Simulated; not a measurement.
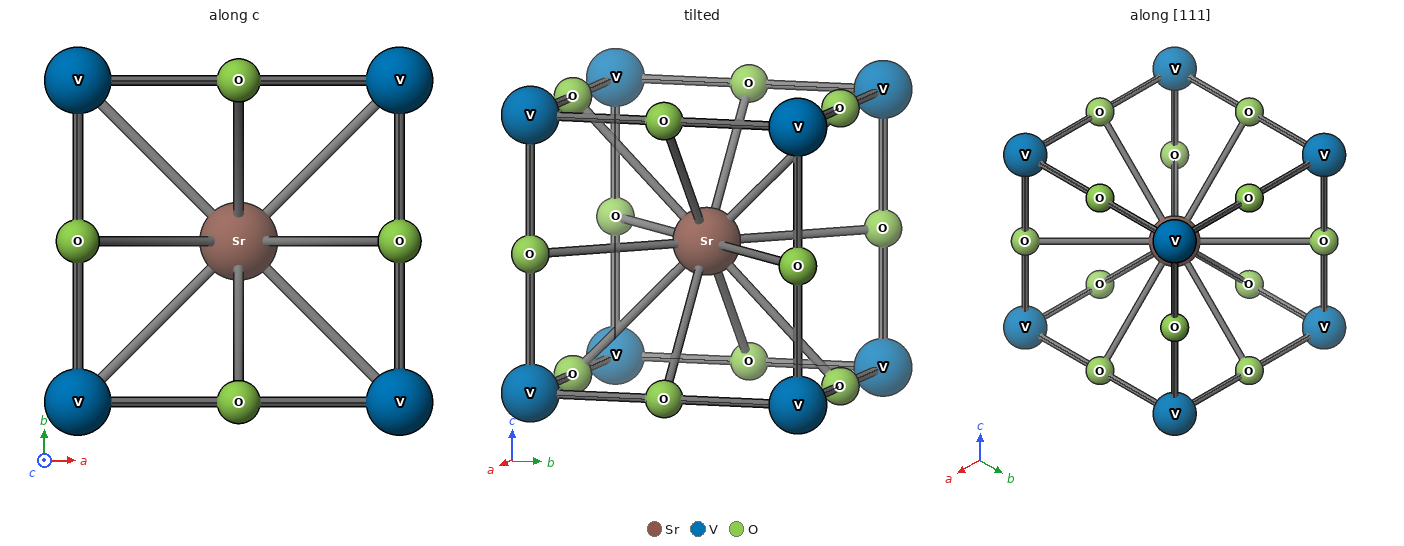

View along the c axis, slightly off an axis and along [111], drawn as a ball-and-stick model. One conventional unit cell is outlined, and atoms on its boundary appear in each equivalent place.

### Read off the composition.

SrVO$_{3}$. The cell holds 1 Sr, 1 V, 3 O, counting shared atoms by their share.

### What kind of lattice is this?

Primitive cubic.

### Which of the 230 space groups is it?

Pm-3m (No. 221), with Sr on 1b, V on 1a and O on 3d.

### Describe the bonded network.

The bonds build a three-dimensional framework.

The model was built from a structure as deposited in the Crystallography Open Database. Earlier steps of the study, as a rule a relaxation of our own, may have changed the cell and positions, so they can lie some per cent off the listed ones. The program was used for an electronic-structure calculation on it.

A run of the PBE single point behind this (5 atoms in its input) needed 8.1 s on one thread of Intel Xeon Platinum 8175M (Skylake/Cascade Lake), with a peak memory of 0.4 GiB. The host was shared, and the program was a development build.
